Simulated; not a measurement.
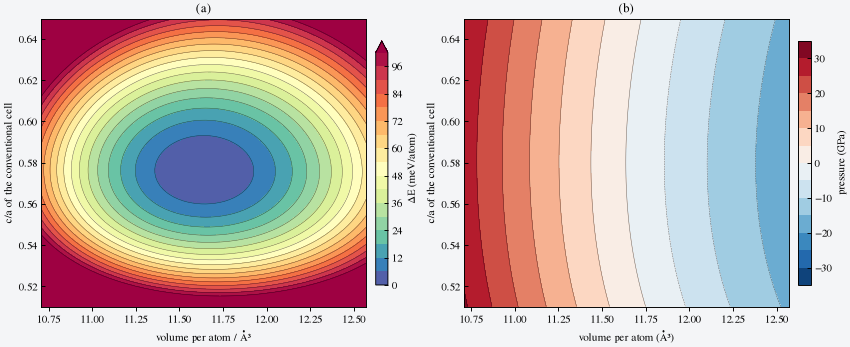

TaO2 (P4_2/mnm, No. 136; 6 atoms in the cell). The energy is mapped over volume and the cell's shape. Coordinates scanned: (1) volume per atom; (2) c/a of the conventional cell. Nothing is relaxed (fractional coordinates fixed). The grid has 11 × 11 points. Points are written as (first, second). All energies are given in meV/atom relative to the lowest grid point. These are results of DFT PBEsol, scalar-relativistic, plane waves, PAW, not measurements. Settings: cutoff 520 eV, k-mesh 10×10×16 in the order of the run's cell vectors, gaussian smearing 0.15 eV, no spin polarisation.

Panel (a) is the energy and panel (b) the computed pressure on the same grid.

The picture shows filled contours, one colour for all values above the top of the scale. Between grid points the surface is interpolated.

> How does the pressure vary over the map, and what is it at the lowest grid point?

It runs from −18.1 GPa at (12.569 Å³, 0.576) to 30.8 GPa at (10.707 Å³, 0.510). At the lowest grid point, (11.638 Å³, 0.576), it is 0.0 GPa. The pressure is minus the slope of the energy with volume, so it vanishes at the true minimum, which need not be a grid point.

PAW datasets: the set soft_1.

A run of the calculation behind this (6 atoms in its input) took 19 min on 4 threads of Arm Neoverse V1. Launch command: `dft run input.yaml --threads 4 --pin off --max-ram 8192MiB --backend cpu --events-out ev --progress --plain --runs-dir out`. The host was shared, so the time is rough. The program was a development build.
